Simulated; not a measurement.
Te$_{2}$Mo: several calculations on one system

Part 1: Relaxation

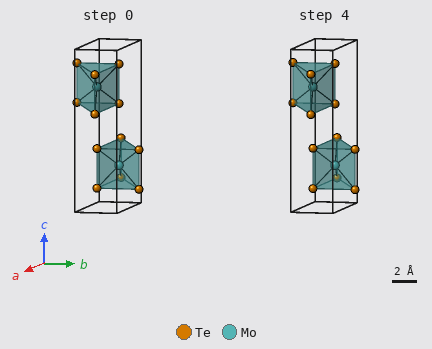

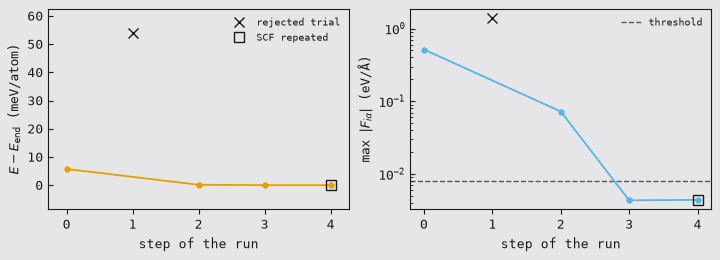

First and last geometry of a relaxation of crystalline Te$_{2}$Mo (set up in P6_3/mmc), with the history of the run. A polyhedral model of the cell of the calculation, seen from a free direction.

Case: strain along c alone, the other axes held, atoms relaxed: -2.0 %.

Method: DFT r2SCAN, scalar-relativistic, plane waves, PAW.

The input:
```yaml
crystal:
  lattice:
    - [3.5632533183, 0.0, 0.0]
    - [-1.7816266592, 3.0858678938, 0.0]
    - [0.0, 0.0, 14.4372483584]
  atoms:
    - { symbol: Te, position: [0.3333333333, 0.6666666667, 0.628517547] }
    - { symbol: Te, position: [0.6666666667, 0.3333333333, 0.128517547] }
    - { symbol: Te, position: [0.6666666667, 0.3333333333, 0.371482453] }
    - { symbol: Te, position: [0.3333333333, 0.6666666667, 0.871482453] }
    - { symbol: Mo, position: [0.3333333333, 0.6666666667, 0.25] }
    - { symbol: Mo, position: [0.6666666667, 0.3333333333, 0.75] }
basis:
  ecutwfc: 500
kpoints:
  mp_grid: { grid: [12, 12, 2] }
hamiltonian:
  xc: r2scan
scf:
  occupations: { method: gaussian, width: 0.02 }
output:
  forces: true
  stress: true
  eigenvalues: true
relax:
  adjacent_minimum: "off"
  f_tol: 0.008
  max_steps: 40
```

Launched with:
```bash
dft run input.yaml --threads 1 --pin off --max-ram 2560MiB --backend cpu --events-out ev --progress --plain --runs-dir out
```

> Read the history and describe the run.

It converged. The largest moves, 0.034 Å, are those of Te1, Te2, Te3 and Te4. Te3 goes along +c. Mo stays in place. The lattice vectors keep their values. Among the contacts that change: Te1–Mo6 2.703 → 2.725 Å. The space group stays P6_3/mmc (No. 194). Over 2 accepted moves (4 points after the start) the energy falls by 5.7 meV per atom. The largest force component goes from 0.51 to 0.0044 eV/Å. The line search rejected the trial step at point 1 of the run, counted from 0. 1 step only repeated the SCF at the same geometry.

| step | E − E(0), meV/atom | largest force component, eV/Å | note |
| --- | --- | --- | --- |
| 0 | 0.00 | 0.5149 |  |
| 1 | 48.17 | 1.4015 | rejected |
| 2 | -5.61 | 0.0723 |  |
| 3 | -5.73 | 0.0043 |  |
| 4 | -5.73 | 0.0044 | same geometry, SCF repeated |

Limits of the set-up: without a dispersion correction the spacing of layers or molecules that only dispersion holds together is unreliable.

Part 2: Relaxation

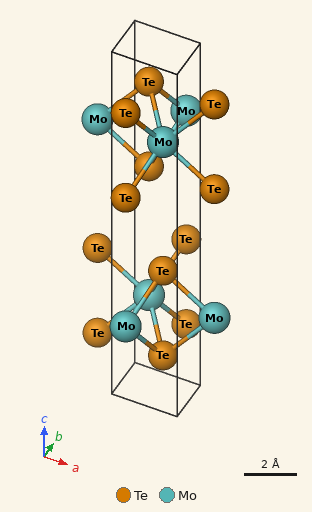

This is the input geometry for a relaxation of solid Te2Mo (set up in P6_3/mmc). The picture is a ball-and-stick view of the cell of the calculation, seen from a free direction.

Case: strain along c alone, the other axes held, atoms relaxed: -4.0 %.

Computed with DFT r2SCAN, scalar-relativistic, plane waves, PAW.

Input
```yaml
crystal:
  lattice:
    - [3.5632533183, 0.0, 0.0]
    - [-1.7816266592, 3.0858678938, 0.0]
    - [0.0, 0.0, 14.1426106368]
  atoms:
    - { symbol: Te, position: [0.3333333333, 0.6666666667, 0.6261921875] }
    - { symbol: Te, position: [0.6666666667, 0.3333333333, 0.1261921875] }
    - { symbol: Te, position: [0.6666666667, 0.3333333333, 0.3738078125] }
    - { symbol: Te, position: [0.3333333333, 0.6666666667, 0.8738078125] }
    - { symbol: Mo, position: [0.3333333333, 0.6666666667, 0.25] }
    - { symbol: Mo, position: [0.6666666667, 0.3333333333, 0.75] }
basis:
  ecutwfc: 500
kpoints:
  mp_grid: { grid: [12, 12, 2] }
hamiltonian:
  xc: r2scan
scf:
  occupations: { method: gaussian, width: 0.02 }
output:
  forces: true
  stress: true
  eigenvalues: true
relax:
  adjacent_minimum: "off"
  f_tol: 0.008
  max_steps: 40
```

Command:
```bash
dft run input.yaml --threads 1 --pin off --max-ram 2560MiB --backend cpu --events-out ev --progress --plain --runs-dir out
```

**Predict the outcome.**

The largest moves, 0.033 Å, are those of Te1, Te2, Te3 and Te4. Te3 goes along +c. Mo stays in place. The cell doesn't change. Near-neighbour distances that change, for instance: Te1–Mo6 2.702 → 2.723 Å. The space group stays P6_3/mmc (No. 194). The energy falls by 34.9 meV per cell of the calculation in 2 accepted moves (4 points after the start). The largest force component goes from 0.52 to 0.0057 eV/Å. The line search rejected the trial step at point 1 of the run, counted from 0. 1 step only repeated the SCF at the same geometry.

History of the run:

| step | E − E(0), meV/atom | largest force component, eV/Å | note |
| --- | --- | --- | --- |
| 0 | 0.00 | 0.5241 |  |
| 1 | 52.21 | 1.4721 | rejected |
| 2 | -5.70 | 0.0734 |  |
| 3 | -5.82 | 0.0056 |  |
| 4 | -5.82 | 0.0057 | same geometry, SCF repeated |

Limits of the set-up: without a dispersion correction the spacing of layers or molecules that only dispersion holds together is unreliable.

Part 3: A change

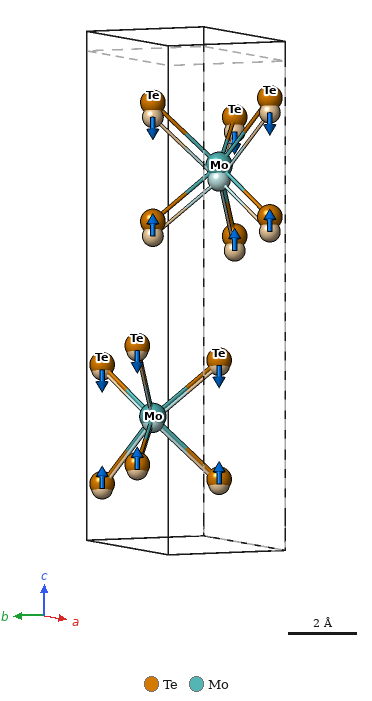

Solid Te₂Mo (set up in P6_3/mmc), drawn pale, and a changed version of it, drawn solid. The blue arrows show how the atoms are displaced (without the part that the change of the cell carries along), magnified 10 times. A ball-and-stick model of the cell of the calculation, seen from a free direction.

Level of theory: DFT r2SCAN, scalar-relativistic, plane waves, PAW. Settings: plane-wave cutoff 500 eV; k-point mesh 12 × 12 × 2; occupations gaussian; smearing width 0.02 eV; no spin polarisation.

**What was done to the structure, and with what result?**

Strain along c alone, +4.0 %, is applied. The other axes are held and the atoms relaxed. The energy rises by 1.9 meV per atom. Pressure: 0.0 GPa before, −0.2 GPa after. The principal stresses (compression positive) are −0.5 GPa along c and −0.1 GPa across it. Cell: a = b unchanged at 3.563 Å, c 14.732 → 15.321 Å (+4.0 %). Volume +4.0 %. The largest moves relative to the cell, 0.070 Å, are those of Te atoms. Mo stays in place. The space group stays P6_3/mmc (No. 194).

Limits of the set-up: without a dispersion correction the spacing of layers or molecules that only dispersion holds together is unreliable.

Part 4: Series

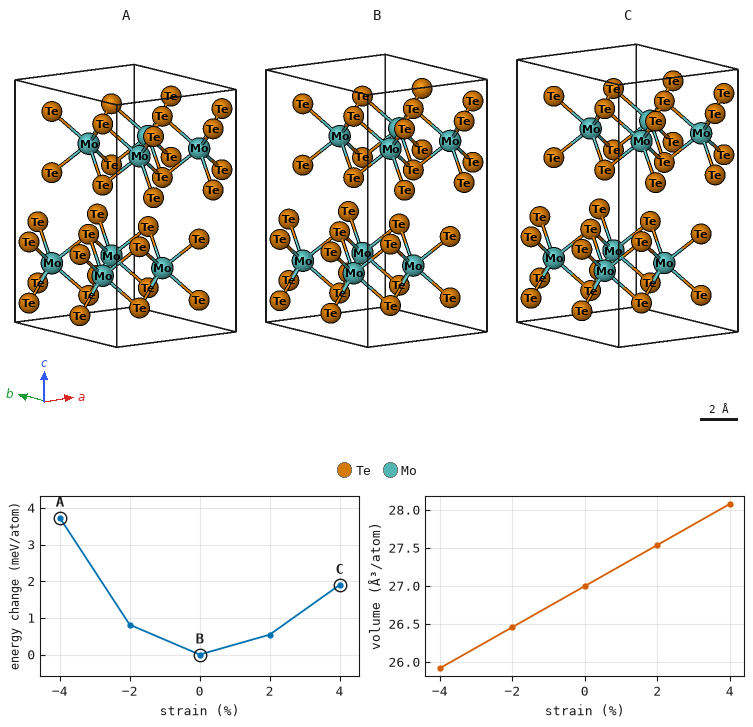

Members of a series of calculations on solid Te$_{2}$Mo (set up in P6_3/mmc), marked on the first curve. The picture is a ball-and-stick view of the cell of the calculation, repeated to show the pattern, seen from a free direction.

Level of theory: DFT r2SCAN, scalar-relativistic, plane waves, PAW. Set-up: plane-wave cutoff 500 eV; k-point mesh 12 × 12 × 2; occupations gaussian; smearing width 0.02 eV; no spin polarisation.

### Describe the series.

Strain along c alone, the other axes held, atoms relaxed. A (strain −4.0 %): energy change 3.7 meV/atom, volume 25.92 Å³ per atom. B (strain 0.0 %): energy change 0.0 meV/atom, volume 27.00 Å³ per atom. C (strain 4.0 %): energy change 1.9 meV/atom, volume 28.08 Å³ per atom. The rest compares A with C. The drawn cell changes as follows: a = b unchanged at 7.127 Å, c 14.143 → 15.321 Å (+8.3 %); the volume changes by +8.3 %. Among the bonded contacts that change: Mo–Te 2.723 → 2.728 Å.

Limits of the set-up: without a dispersion correction the spacing of layers or molecules that only dispersion holds together is unreliable.

Wall time of the runs with 6 atoms in the input, where recorded: r2SCAN single point, 39 s; r2SCAN relaxation (4 runs), 3.8 to 4.1 min each. They ran on one thread of Intel Xeon Platinum 8259CL (Skylake/Cascade Lake). This isn't a like-for-like benchmark. The hosts were shared, and the program was a development build.
